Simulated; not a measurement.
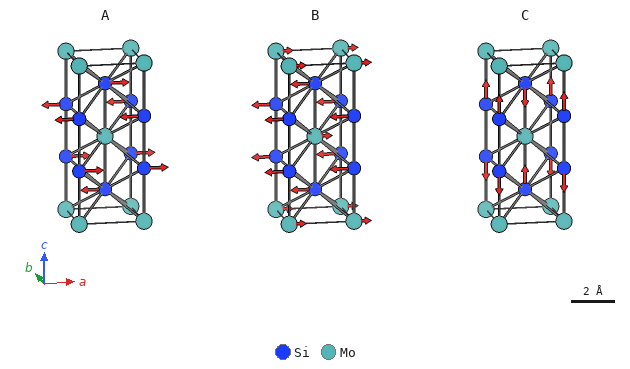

Three optical modes of solid Si$_{2}$Mo relaxed at 8 GPa at the zone centre, in no order (one member of each degenerate set). The red arrows are the displacements of the atoms (eigenvector over the root of the mass), of arbitrary overall length and sign. A ball-and-stick model of the conventional cell (2 times the calculation's cell), seen slightly off an axis. Lengths and directions refer to the drawn axes.

Level of theory: DFT LDA, scalar-relativistic, plane waves, PAW. Set-up: plane-wave cutoff 420 eV; k-point mesh 18 × 18 × 18; occupations fermi dirac; smearing width 0.15 eV; target pressure 8 GPa; no spin polarisation.

The frequencies depend somewhat on the k-mesh and the smearing.

Question: Rank the modes by frequency, softest first.

Answer: B (299 cm⁻¹), A (354 cm⁻¹), C (457 cm⁻¹). B, E_u: The Si sublattice moves against the Mo sublattice, along a; the kinetic energy is shared as Si 63 %, Mo 37 %. A, E_g: The Mo atoms stay at rest; all motion is along a; atoms of one kind move against one another, with no net shift of their sublattice. C, A₁g: The Mo atoms stay at rest; all motion is along c; atoms of one kind move against one another, with no net shift of their sublattice; it stretches short Si–Si bonds (2.55 Å). The crystal is metallic in this run.

The LDA phonon run behind this took 4.6 min (wall time) on one thread of Intel Xeon Platinum 8175M (Skylake/Cascade Lake), with a peak memory of 1.7 GiB. Command: `dft run input.yaml --threads 1 --pin off --max-ram 3072MiB --backend cpu --events-out ev --progress --plain --runs-dir out`. The host was shared, and the program was a development build.
